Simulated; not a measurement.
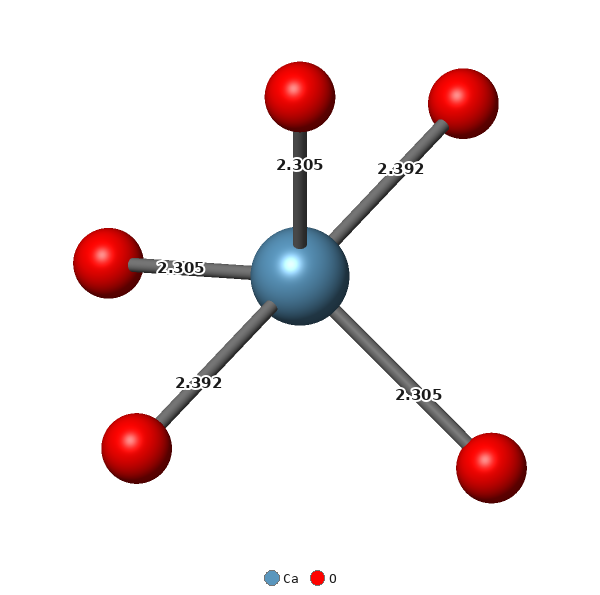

The surroundings of site Ca1 (at 0.333, 0.667, 0.750) in CaO (P6_3/mmc, No. 194), with bond lengths in Å.

Origin of the cell: the input geometry of an electronic-structure calculation (not necessarily at equilibrium).

```yaml
crystal:
  lattice:
    - [3.99198, 0.00000, 0.00000]
    - [-1.99599, 3.45715, 0.00000]
    - [0.00000, 0.00000, 4.78484]
  atoms:
    - { symbol: Ca, position: [0.33333, 0.66667, 0.75000] }
    - { symbol: Ca, position: [0.66667, 0.33333, 0.25000] }
    - { symbol: O, position: [0.33333, 0.66667, 0.25000] }
    - { symbol: O, position: [0.66667, 0.33333, 0.75000] }
```

Bond valence s = exp((R0 − d)/b), R0 fitted to published crystal structures with b = 0.37 Å; R0 in Å: Ca2+–O 1.950.

### Calculate the bond-valence sum of Ca1 from the bonds drawn.

3 × 0.383 + 2 × 0.303 = 1.75 v.u., against a formal valence of 2: underbonded (bonds long for this ion) by 0.25.

### And over the whole structure?

```json
{"site": "Ca1", "x, y, z": "0.333, 0.667, 0.750", "formal valence": "+2", "bond-valence sum": "1.77", "difference": "-0.23"}
{"site": "O1", "x, y, z": "0.333, 0.667, 0.250", "formal valence": "−2", "bond-valence sum": "1.77", "difference": "-0.23"}
```

These sums include all anions within 5 Å. The global instability index (root mean square of the differences over all atoms) is 0.23 v.u.: above 0.2, which by the usual rule of thumb marks a strained structure, or a parameter that doesn't suit the bond. The cell was not relaxed for this table, and a volume that is off by a few per cent shifts all sums together.

The LDA single point behind this (4 atoms in its input) took 3.8 s of wall time on one thread (processor not recorded). The program was a development build.
